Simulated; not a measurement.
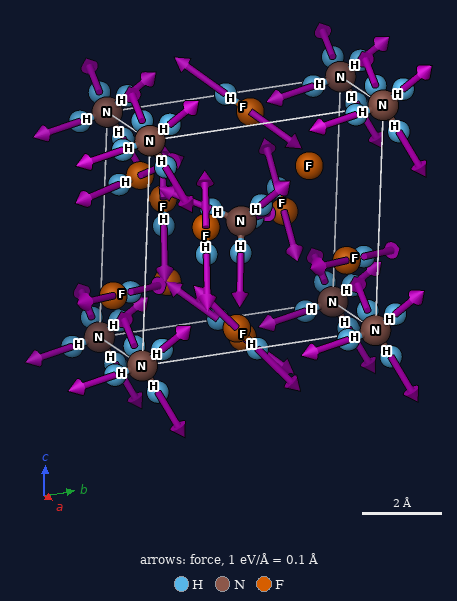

Starting geometry of a crystal of H₇NF₄ (set up in R3c) with the computed forces as purple arrows. A ball-and-stick model of the cell of the calculation, seen slightly off an axis.

These are results of DFT, PBE, plane-wave PAW, default files, scalar-relativistic, not measurements.

Input
```yaml
crystal:
  lattice:
    - [3.8605, 2.2288607142, 4.0706666667]
    - [-3.8605, 2.2288607142, 4.0706666667]
    - [0.0, -4.4577214284, 4.0706666667]
  atoms:
    - { symbol: H, position: [0.073, 0.87, 0.988] }
    - { symbol: H, position: [0.988, 0.073, 0.87] }
    - { symbol: H, position: [0.87, 0.988, 0.073] }
    - { symbol: H, position: [0.488, 0.37, 0.573] }
    - { symbol: H, position: [0.37, 0.573, 0.488] }
    - { symbol: H, position: [0.573, 0.488, 0.37] }
    - { symbol: H, position: [0.46, 0.04, 0.253] }
    - { symbol: H, position: [0.253, 0.46, 0.04] }
    - { symbol: H, position: [0.04, 0.253, 0.46] }
    - { symbol: H, position: [0.753, 0.54, 0.96] }
    - { symbol: H, position: [0.54, 0.96, 0.753] }
    - { symbol: H, position: [0.96, 0.753, 0.54] }
    - { symbol: H, position: [0.07, 0.07, 0.07] }
    - { symbol: H, position: [0.57, 0.57, 0.57] }
    - { symbol: "N", position: [0.0, 0.0, 0.0] }
    - { symbol: "N", position: [0.5, 0.5, 0.5] }
    - { symbol: F, position: [0.56654, 0.94642, 0.26431] }
    - { symbol: F, position: [0.26431, 0.56654, 0.94642] }
    - { symbol: F, position: [0.94642, 0.26431, 0.56654] }
    - { symbol: F, position: [0.76431, 0.44642, 0.06654] }
    - { symbol: F, position: [0.44642, 0.06654, 0.76431] }
    - { symbol: F, position: [0.06654, 0.76431, 0.44642] }
    - { symbol: F, position: [0.23923, 0.23923, 0.23923] }
    - { symbol: F, position: [0.73923, 0.73923, 0.73923] }
kpoints:
  mp_grid: { grid: [3, 3, 3] }
scf:
  occupations: { method: fermi_dirac, width: 0.02 }
hamiltonian:
  xc: pbe
  pseudopotentials: { kind: paw }
output:
  forces: true
  stress: true
  populations: true
  efg:
    quadrupole_moments_barn: { H: 0.00285783, "N": 0.02044 }
    contact_densities: true
relax:
  f_tol: 0.02
  max_steps: 60
```

Command:
```bash
dft run input.yaml --threads 1 --pin off --max-ram 3072MiB --backend cpu --events-out ev --progress --plain --runs-dir out
```

### Is this structure relaxed? If not, where do the atoms go?

It isn't relaxed: the largest force vector, on F atoms, is 16.70 eV/Å. The final displacements follow the starting forces only in part (cosine between the two patterns 0.81). The largest moves, 0.21 Å, are those of H7, H8, H9, H10, H11 and H12. H9 goes roughly along [1 0 −1]. Largest moves by element: H 0.21 Å, F 0.04 Å. N stays in place. The cell doesn't change. Some distances before and after: H10–F20 0.779 → 0.991 Å, H1–N15 0.836 → 1.036 Å, H13–N15 0.855 → 1.033 Å. The space group stays R3c (No. 161). The energy falls by 705 meV per atom in 7 geometry steps. Largest force component: 17 eV/Å at the start, 0.0058 eV/Å at the end.

Time and hardware: the run behind this (24 atoms in its input) needed 41 s of wall time on one thread of Intel Xeon Platinum 8488C (Sapphire Rapids). The host was shared, so the time is rough. The program was a development build.
